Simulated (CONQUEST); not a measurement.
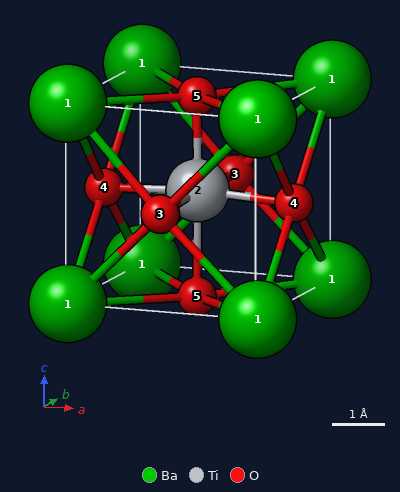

The input geometry (ball-and-stick view of the cell of the calculation, seen slightly off an axis; atoms are numbered from 1 in the order of the input).

**BaTiO3: single-point calculation**

BaTiO3 (P1, 5 atoms in the cell), computed with Kohn-Sham DFT of a periodic cell, PBE, PseudoDojo NC PBE, no spin polarisation (CONQUEST 1.3).

The structure derives from an entry of the Crystallography Open Database. It belongs to a series of runs on one base structure; here: atoms moved at random by about 0.05 A.

## What the program printed
```
Simulation cell dimensions:     7.5585 a0 x     7.5585 a0 x     7.5929 a0

      Atomic coordinates (a0)
         Atom         X         Y         Z  Species
            1    0.1163    7.4836    0.0294        1
            2    3.7819    3.7557    3.8467        2
            3    3.7827    7.5306    3.7012        3
            4    0.0035    3.8808    3.6322        3
            5    3.7266    3.8283    7.4059        3

         Monkhorst-Pack mesh:   7 x   7 x   7 gamma-centred
        This calculation includes non-local pseudopotentials,
         with a maximum core radius of     10.78210748

    Job title: BaTiO3
    Job to be run: static calculation

    Ground state search:
      Support functions represented with PAO basis
      1:1 PAO to SF mapping
      Non-spin-polarised electrons
      Solving for the K matrix using diagonalisation
      Using Fermi-Dirac smearing

    Integration grid size:     36 x   36 x   36

    Integration grid spacing:  0.210 a0 x 0.210 a0 x 0.211 a0

    Number of species:  3
    --------------------------------------------------------
    |   #  mass (au)  Charge (e)  SF Rad (a0)  NSF  Label  |
    --------------------------------------------------------
    |   1    137.330      10.000       11.178   14  Ba     |
    |   2     47.880      12.000        8.647   19  Ti     |
    |   3     16.000       6.000        5.273   13  O      |
    --------------------------------------------------------
          SCF tolerance:                 0.00000100
          SCF iterations:               100

    The functional used will be GGA PBE96

           radial cut-off to be used is taken to be max PAO cut-off radius for this species:   10.782107

           greatest ang. mom. for making density from PAOs:  2

           radial cut-off to be used is taken to be max PAO cut-off radius for this species:    8.226919

           greatest ang. mom. for making density from PAOs:  2

           radial cut-off to be used is taken to be max PAO cut-off radius for this species:    4.914330

           greatest ang. mom. for making density from PAOs:  2
    Minimum blocs/proc is      729. Maximum blocs/proc is      729
    set_atom_dens: In set_atomic_density, electrons :      40.000000000000
 matrix_size & matrix_size_padH =           72          72

    Screened ion int: energy:    -102.915623956900 Ha

    new_SC_potl: Starting.  Tolerance:  0.10000E-05

    PulayMixSC: Starting Pulay mixing, A_up =  0.500 A_dn =  0.500
    PulayMixSC: Spin non-polarised calculation.
          Harris-Foulkes Energy            :      -137.551533401208673 Ha
          (TS=0 as O(N) or entropic contribution is negligible)
          DFT Total Energy                 :      -136.850697887097340 Ha
          Total number of electrons        :        40.000000000000064
    PulayMixSC: Pulay iteration     1 residual:              0.94895E-02
          Harris-Foulkes Energy            :      -137.622539101867687 Ha
          GroundState Energy (E-(1/2)TS)   :      -137.623164273954700 Ha
          Free Energy (E-TS)               :      -137.623789446041712 Ha
          DFT Total Energy                 :      -134.682842058028939 Ha
          Total number of electrons        :        40.000002596412202
    PulayMixSC: Pulay iteration     2 residual:              0.18539E-01
          Harris-Foulkes Energy            :      -137.394384589942376 Ha
          GroundState Energy (E-(1/2)TS)   :      -137.394384597325597 Ha
          Free Energy (E-TS)               :      -137.394384604708790 Ha
          DFT Total Energy                 :      -137.234838281573587 Ha
          Total number of electrons        :        40.000004993029350
    PulayMixSC: Pulay iteration     3 residual:              0.39877E-02
          Harris-Foulkes Energy            :      -137.363069923523994 Ha
          (TS=0 as O(N) or entropic contribution is negligible)
          DFT Total Energy                 :      -137.305001103829937 Ha
          Total number of electrons        :        40.000004444540224
    PulayMixSC: Pulay iteration     4 residual:              0.24566E-02
          Harris-Foulkes Energy            :      -137.348441569395391 Ha
          (TS=0 as O(N) or entropic contribution is negligible)
          DFT Total Energy                 :      -137.345968283633823 Ha
          Total number of electrons        :        40.000004563360704
    PulayMixSC: Pulay iteration     5 residual:              0.64589E-03
          Harris-Foulkes Energy            :      -137.348069170296981 Ha
          (TS=0 as O(N) or entropic contribution is negligible)
          DFT Total Energy                 :      -137.347686709604687 Ha
          Total number of electrons        :        40.000006917691394
    PulayMixSC: Pulay iteration     6 residual:              0.22609E-03
          Harris-Foulkes Energy            :      -137.348057496954226 Ha
          (TS=0 as O(N) or entropic contribution is negligible)
          DFT Total Energy                 :      -137.347690427714895 Ha
          Total number of electrons        :        40.000007105155895
    PulayMixSC: Pulay iteration     7 residual:              0.19231E-03
          Harris-Foulkes Energy            :      -137.347991771103182 Ha
          (TS=0 as O(N) or entropic contribution is negligible)
          DFT Total Energy                 :      -137.347945551982264 Ha
          Total number of electrons        :        40.000007160915878
    PulayMixSC: Pulay iteration     8 residual:              0.68762E-04
          Harris-Foulkes Energy            :      -137.347982391267095 Ha
          (TS=0 as O(N) or entropic contribution is negligible)
          DFT Total Energy                 :      -137.347981813285912 Ha
          Total number of electrons        :        40.000007251996010
    PulayMixSC: Pulay iteration     9 residual:              0.85325E-05
          Harris-Foulkes Energy            :      -137.347982291868277 Ha
          (TS=0 as O(N) or entropic contribution is negligible)
          DFT Total Energy                 :      -137.347982291123202 Ha
          Total number of electrons        :        40.000007264009639
    PulayMixSC: Pulay iteration    10 residual:              0.86876E-06
    PulayMixSC: Reached SCF tolerance of  0.86876E-06 after     10 iterations
      | Number of electrons      =        40.000007
      |* band energy as 2Tr[K.H] =       -35.127352771151372 Ha
      |  screened ion-ion energy =      -102.915623956899864 Ha
      |  Ha correction           =        -0.378739904043261 Ha
      |  XC correction           =         1.073740048698303 Ha
      |* Harris-Foulkes energy   =      -137.347982291868277 Ha
      |* DFT total energy        =      -137.347982291123202 Ha
      |  estimated accuracy      =        -0.000000000745075 Ha

    force: Forces on atoms (Ha/a0)
    force:  Atom   X              Y              Z
    force:     1  -0.0093763200   0.0070301982  -0.0062315266
    force:     2   0.0036331201  -0.0003899465   0.0040367081
    force:     3   0.0015211428   0.0109608322  -0.0004281299
    force:     4  -0.0011855181  -0.0093324509   0.0004170877
    force:     5   0.0074744300  -0.0084949291  -0.0000148902

    force: Maximum force :        0.01096083(Ha/a0) on atom         3 in y direction
    force: Force Residual:        0.01044184 Ha/a0
    force: Total stress:         -4.43239874     0.30594877    -0.20114630 GPa
                             0.30594877    -4.87740782     0.35161781
                            -0.20114630     0.35161781    -5.73669697
    force: Average pressure:      5.01550118 GPa

    force: Finished force
    get_E_and_F: Change in energy during last step of electronic optimisation:  0.99399E-07

    BIBLIOGRAPHY: Please consider citing the following references in the conquest.bib file

    CONQUEST:         Bowler2002pt, Miyazaki2004, Nakata2020
    Basis:            Bowler2019
    DM:               Bowler:2006xr
    Pseudopotentials: Hamann2013, Bowler2019
    XC functional:    Perdew1996
```

## File coords.dat
```
    7.5585265533     0.0000000000     0.0000000000
    0.0000000000     7.5585265533     0.0000000000
    0.0000000000     0.0000000000     7.5929195687
5
  0.0153840000   0.9900890000   0.0038750000 1 T T T
  0.5003450000   0.4968850000   0.5066190000 2 T T T
  0.5004510000   0.9963090000   0.4874480000 3 T T T
  0.0004610000   0.5134300000   0.4783700000 3 T T T
  0.4930380000   0.5064820000   0.9753670000 3 T T T
```

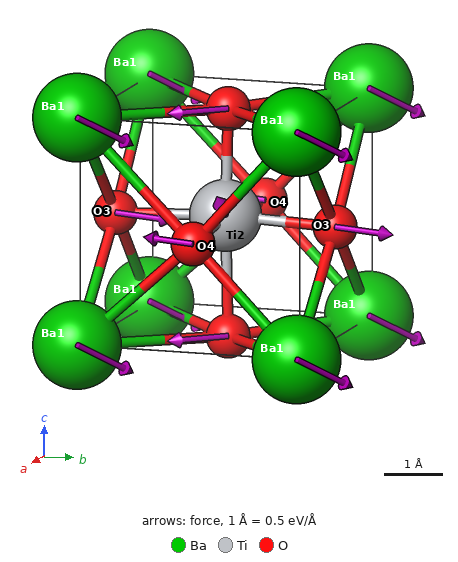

Forces on the atoms as pink arrows (ball-and-stick view of the cell of the calculation, seen slightly off an axis; atoms are numbered from 1 in the order of the input). The largest act on Ba1 (0.68 eV/Å); O5 (0.58 eV/Å); O3 (0.57 eV/Å); O4 (0.48 eV/Å), among others. The geometry is not a stationary point of this energy.

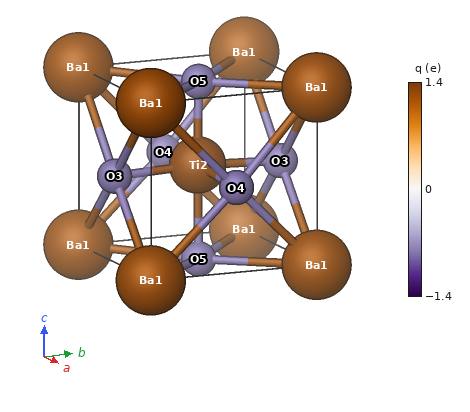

Mulliken charges, as the colour of each atom (ball-and-stick view of the cell of the calculation, seen slightly off an axis; atoms are numbered from 1 in the order of the input). By element: Ba +1.27, Ti +1.33 and O −0.87 to −0.86 e.

The run was set up as follows.

## The input
```
IO.Title BaTiO3
IO.Coordinates coords.dat
IO.FractionalAtomicCoords T
IO.Iprint 2
IO.Iprint_init 1
General.NumberOfSpecies 3
General.PseudopotentialType hamann
AtomMove.TypeOfRun static
AtomMove.FullStress T
Grid.GridCutoff 100
DM.SolutionMethod diagon
Diag.MPMesh T
Diag.GammaCentred T
Diag.MPMeshX 7
Diag.MPMeshY 7
Diag.MPMeshZ 7
Diag.kT 0.00183747
minE.SCTolerance 1e-6
SC.MaxIters 100
IO.AtomChargeOutput T
%block ChemicalSpeciesLabel
1 137.330 Ba
2 47.880 Ti
3 16.000 O
%endblock
```

Command:
```bash
Conquest
```

## Summary

```csv
quantity,value
outcome,converged
space group (tolerance 0.01 Å),P1 (1)
electrons treated,40
free energy,−3737.4290 eV
Fermi energy,−9.367 eV
gap on the k-point mesh,1.80 eV
pressure,5.02 GPa
largest force (length of the vector),0.683 eV/Å
hardware,"1 thread of Intel Xeon (Sapphire Rapids), 16 GiB of memory available, shared host"
wall time,5.2 min
peak memory,0.81 GiB
```

## Notes

The cell is under a pressure of 5.0 GPa at this level, so it is not at its equilibrium volume.
